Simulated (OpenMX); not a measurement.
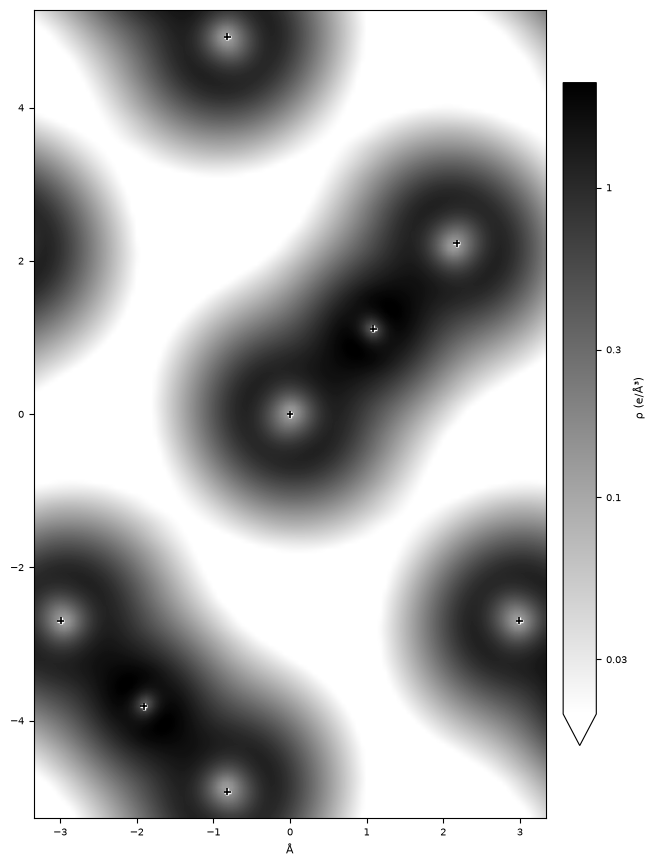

The valence electron density on a plane through atoms (crosses mark nuclei in the plane).

Method: Kohn-Sham DFT of a periodic cell, PBE, OpenMX 2013 PBE set in OpenMX.

Candidates:
A. WS2 (slab), a = 3.18 Å, b = 3.18 Å, c = 35.07 Å, α = 90.00°, β = 90.00°, γ = 120.00°. Not relaxed (largest force component 0.6 eV/Å).
B. CS2, a = 7.29 Å, b = 5.99 Å, c = 9.85 Å, α = 90.00°, β = 90.00°, γ = 90.00°. Space group Cmce; a structure from a database of computed crystals, not necessarily the ambient phase; not relaxed (largest force 1.2 eV/Å).
C. Ru (slab), a = 2.71 Å, b = 2.71 Å, c = 27.85 Å, α = 90.00°, β = 90.00°, γ = 120.00°. Not relaxed (largest force component 0.6 eV/Å).

Which candidate gave the map?

Answer. Candidate B: CS2 on the (100) plane of the conventional cell, which holds S and C. C–S (1.56 Å): ρ is about 1.6 e/Å³ halfway.

Wall times: PBE band structure (6 atoms), 58 s; PBE single point (2 runs, 6 to 7 atoms), 4.3 to 7 min each. They ran on one thread of various Arm Neoverse and Intel Xeon processors. Each time covers all that its run computed. The hosts were shared with other jobs, which can slow a run.
